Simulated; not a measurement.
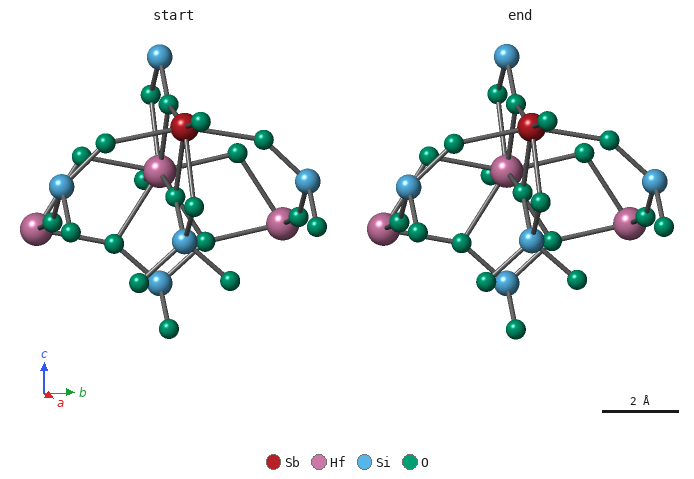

The structure of a defect cell of composition Hf5Si6SbO24 (cell charge +1) before (left) and after (right) a relaxation, at one scale.

The picture is a ball-and-stick view of the atoms within 4.2 Å of the atom that moves most (axes of the conventional cell (2 times the calculation's cell)), seen slightly off an axis. Lengths and directions refer to the drawn axes.

Computed with an electronic-structure code, DFT PBE, scalar-relativistic, plane waves, PAW. (plane-wave cutoff 420 eV; k-point mesh 2 × 2 × 2; occupations gaussian; smearing width 0.02 eV; no spin polarisation; atoms relaxed in a fixed cell; force threshold 0.03 eV/Å; at most 40 steps)

Q: Summarise the run.

A: Over 4 accepted moves (5 points after the start) the energy falls by 0.484 eV per cell of the calculation. The largest force component goes from 1.5 to 0.012 eV/Å. 1 step only repeated the SCF at the same geometry. The largest moves, 0.13 Å, are those of O atoms. Largest moves by element: O 0.13 Å, Si 0.03 Å, Hf 0.01 Å. Sb stays in place. The cell stays as it was. Among the contacts that change: O–Sb 2.345 → 2.218 Å, O–Sb 2.167 → 2.134 Å, Hf–O 2.123 → 2.150 Å, O–Si 1.634 → 1.659 Å. Among the angles between lasting bonds that change: O–Si–O 99.7° → 92.6°, Hf–O–Si 152.2° → 145.4°, Sb–O–Hf 109.9° → 113.6°.

Limits of the set-up: the periodic images lie only 6.6 Å apart, so the values are limited by the cell's size; the cell is charged, on a uniform background, and energies carry no finite-size correction.

Cost: the PBE relaxation behind this (36 atoms in its input) took 18 s of wall time on 8 threads of Arm Neoverse V2, with a peak memory of 1.6 GiB. Command: `dft run input.yaml --threads 8 --pin off --max-ram 16384MiB --backend cpu --events-out ev --progress --plain --runs-dir out`. The host was shared with other jobs. The program was a development build.
